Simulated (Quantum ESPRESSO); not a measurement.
**A series of single points on TaSe2**

System: TaSe2 (P-3m1, 3 atoms in the cell).
Method: Kohn-Sham DFT of a periodic cell, PBEsol, GBRV 1.5 PBEsol, no spin polarisation (Quantum ESPRESSO 7.5).

The 7 runs differ only in the geometry, by an even scaling of the cell at fixed fractional positions. The structure derives from a Materials Project entry.

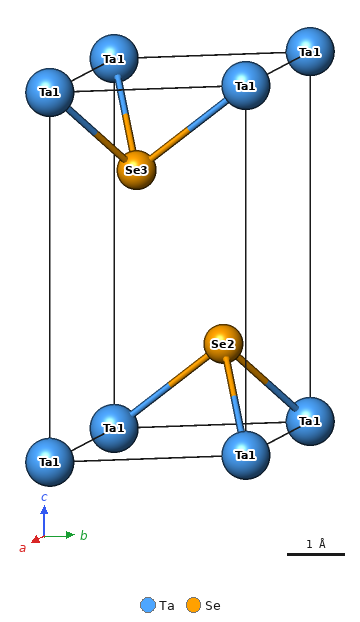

Figure 1. The structure of run 4 (ball-and-stick view of the cell of the calculation, seen slightly off an axis; atoms are numbered from 1 in the order of the input).

### Input of run 4
```
&CONTROL
  calculation = 'scf'
  prefix = 'pwscf'
  outdir = './tmp'
  pseudo_dir = './pseudo'
  tstress = .true.
  disk_io = 'nowf'
/
&SYSTEM
  ibrav = 0
  nat = 3
  ntyp = 2
  ecutwfc = 56
  ecutrho = 448
  nbnd = 19
  occupations = 'smearing'
  smearing = 'fd'
  degauss = 0.00367493
/
&ELECTRONS
  conv_thr = 6d-10
  electron_maxstep = 120
  mixing_beta = 0.5
/
ATOMIC_SPECIES
Ta   180.9479 ta_pbesol_v1.uspp.F.UPF
Se    78.9710 se_pbesol_v1.uspp.F.UPF
CELL_PARAMETERS angstrom
   3.5098476785    0.0000000000    0.0000000000
  -1.7549238393    3.0396172530    0.0000000000
   0.0000000000    0.0000000000    6.5995988500
ATOMIC_POSITIONS crystal
Ta     0.0000000000    0.0000000000    0.0000000000
Se     0.3333333333    0.6666666667    0.2466072700
Se     0.6666666667    0.3333333333    0.7533927300
K_POINTS automatic
9 9 4 0 0 0
```

Command:
```bash
OMP_NUM_THREADS=1 mpirun -n 2 pw.x -nk 2 -in pw.in > pw.out
```

Lattice vectors (Å) and fractional positions of run 4:
```
   3.509848    0.000000    0.000000
  -1.754924    3.039617    0.000000
   0.000000    0.000000    6.599599
Ta  0.000000  0.000000  0.000000
Se  0.333333  0.666667  0.246607
Se  0.666667  0.333333  0.753393
```

Run 2 differs from it as follows:
```diff
-   3.5098476785    0.0000000000    0.0000000000
-  -1.7549238393    3.0396172530    0.0000000000
-   0.0000000000    0.0000000000    6.5995988500
+   3.4624114895    0.0000000000    0.0000000000
+  -1.7312057448    2.9985363083    0.0000000000
+   0.0000000000    0.0000000000    6.5104041478
```

### Results, with one run withheld

```csv
run,volume per atom (Å³),"free energy per atom, from the lowest run given (meV)",pressure (GPa)
1,22.061,10.34,4.23
2,22.531,?,?
3,23.000,0.00,−0.57
4,23.469,4.67,−2.62
5,23.939,15.02,−4.46
6,24.408,30.49,−6.11
7,24.878,50.54,−7.59
```

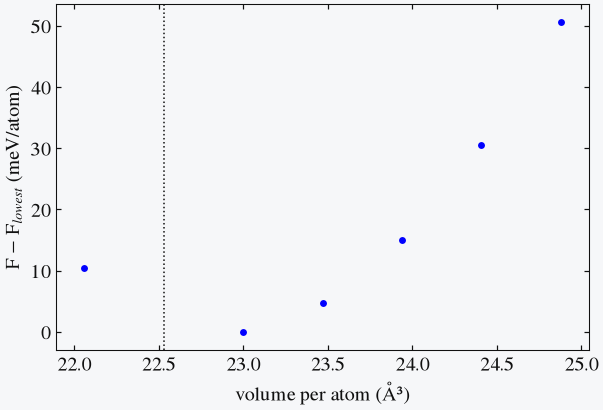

Figure 2. Free energy per atom of the runs given; the dotted line marks run 2.

What should run 2 give?

A cubic polynomial in V^(−2/3) (the Birch–Murnaghan form), fitted to the 6 runs given, misses them by at most 0.01 meV per atom. With x = V^(−2/3) − 0.12156 Å⁻², it reads F = 6.9063 − 5650 x + 1.1186e+06 x² + 1.1271e+06 x³ (meV per atom). At run 2 it gives 1.64 meV per atom, and the run itself gives 1.66. The slope of the fit gives a pressure −dF/dV of 1.72 GPa there, and the run prints 1.70 GPa. The fit has its minimum at 22.881 Å³ per atom, where V d²F/dV² gives 108 GPa. Cell shape and fractional positions are held, so this is the stiffness under even scaling; the relaxed bulk modulus wasn't computed and can be far lower in a crystal of layers, chains or molecules like this one.

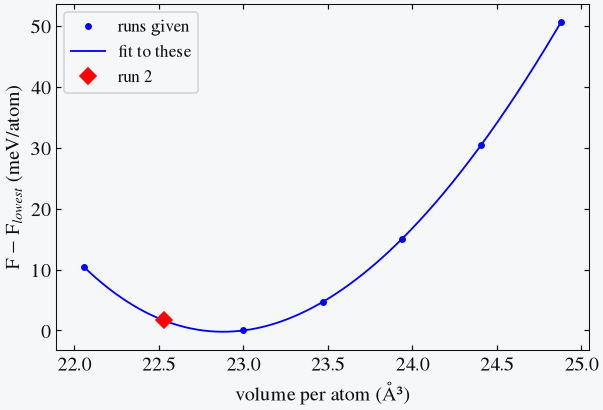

Figure 3. The fit and the withheld run.

### Some lines of the output (run 2)
```
[...]
     number of k points=    43  Fermi-Dirac smearing, width (Ry)=  0.0037
     total energy              =    -228.52655814 Ry
     total energy              =    -228.53133556 Ry
     total energy              =    -228.53455039 Ry
     total energy              =    -228.53796569 Ry
     total energy              =    -228.53803761 Ry
     total energy              =    -228.53805783 Ry
     total energy              =    -228.53805895 Ry
     total energy              =    -228.53805918 Ry
     the Fermi energy is     9.5045 ev
!    total energy              =    -228.53805918 Ry
     The total energy is F=E-TS. E is the sum of the following terms:
     Computing stress (Cartesian axis) and pressure
          total   stress  (Ry/bohr**3)                   (kbar)     P=       17.03
```

Notes on the run: negative rho. Spin–orbit coupling is left out, which matters for Ta.

Time and hardware: 7 timed runs behind this (PBEsol single point; inputs of 3 atoms) needed 35 to 47 s of wall time each (median 37 s), on 2 MPI ranks of Intel Xeon Platinum 8488C (Sapphire Rapids). The hosts were shared with other jobs, which can slow a run.
